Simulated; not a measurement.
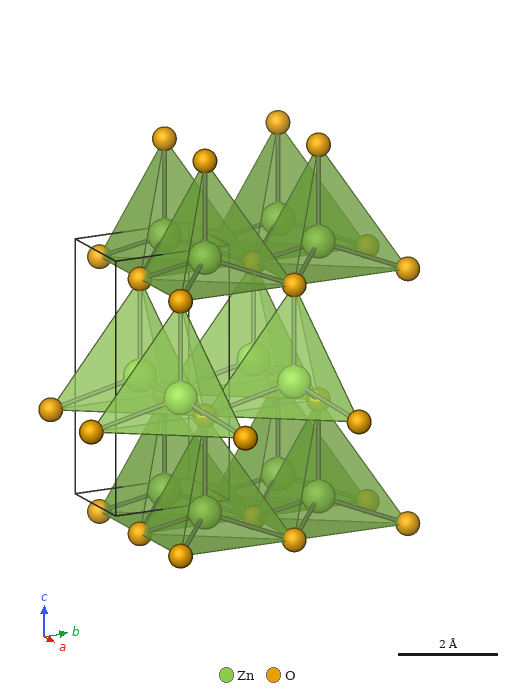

This is crystalline ZnO (set up in P6_3mc). A polyhedral model of the cell of the calculation, repeated 2 × 2 × 1 with one cell outlined, seen slightly off an axis.

The calculation used DFT r2SCAN, scalar-relativistic, plane waves, PAW. (plane-wave cutoff 500 eV; occupations gaussian; smearing width 0.02 eV; no spin polarisation) The k-mesh is chosen for each cell (12×12×6, 6×6×4).

The variant: Every oxygen atom is replaced by sulfur, which gives ZnS. Cell and atoms are relaxed again (to zero pressure within 0.1 GPa, forces under 0.01 eV/Å).

> What does the calculation give for the changed structure?

The volume per atom goes from 11.81 to 19.58 Å³. The drawn cell changes as follows: a = b 3.235 → 3.806 Å (+17.6 %), c 5.212 → 6.243 Å (+19.8 %); the volume changes by +65.8 %. The space group stays P6_3mc (No. 186).

Drawn alike, the variant:

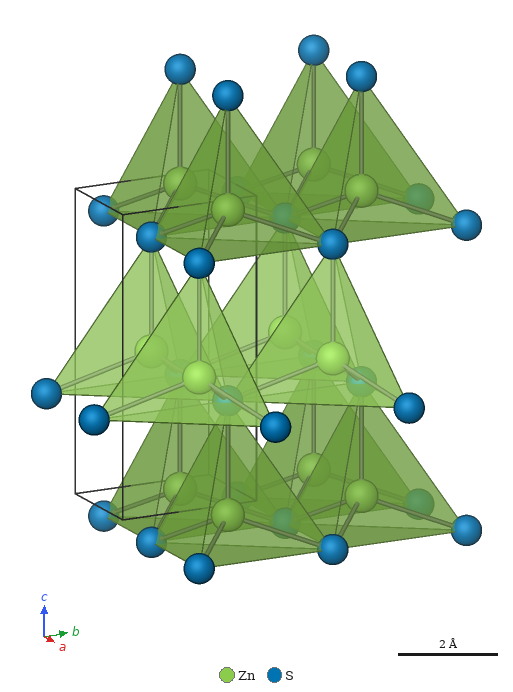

Of two of the runs behind this (r2SCAN cell relaxation; inputs of 4 atoms), the shorter took 43 s of wall time and the longer 2.3 min, on one thread of Intel Xeon at 2.5 GHz (Skylake/Cascade Lake). The hosts were shared, so the times are rough. The program was a development build.
